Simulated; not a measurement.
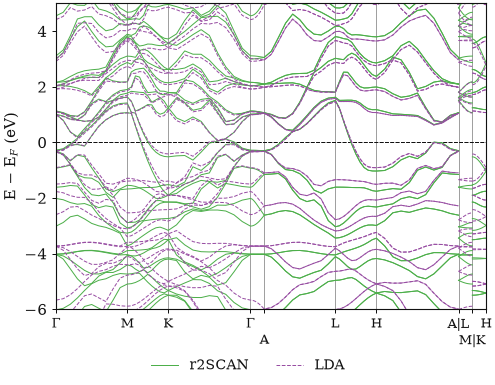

Band structures of Nb2AlC, space group P6_3/mmc, 8 atoms in the cell (a = 3.123 Å, c = 13.938 Å (hexagonal axes)), by two methods on the same cell. Each is counted from its own Fermi level.

How do the methods compare?

Both give a metal. Levels within 1 eV of the Fermi level in either run differ by 0.04 eV on average and by 0.16 eV at most (between K and Γ). Filled levels 1 to 5 eV under it lie 0.27 eV deeper on average in r2SCAN than in LDA.

Settings. r2SCAN: built-in PAW, no spin polarisation, no spin-orbit coupling, 10×10×2 k mesh, 500 eV cutoff, Fermi-Dirac smearing of 0.05 eV. LDA: built-in PAW, no spin polarisation, no spin-orbit coupling, 10×10×2 k mesh, 420 eV cutoff, Fermi-Dirac smearing of 0.05 eV.

The cell is at −10 GPa in LDA and −2 GPa in r2SCAN. The PAW data sets were made with another functional. The cell is a database's computed one.

Wall time of the runs with 8 atoms in the input: LDA band structure, 23 s; r2SCAN band structure, 32 s. They ran on 4 threads of AMD EPYC (Zen 3). This isn't a like-for-like benchmark. The hosts were shared, so the times are rough. The program was a development build.
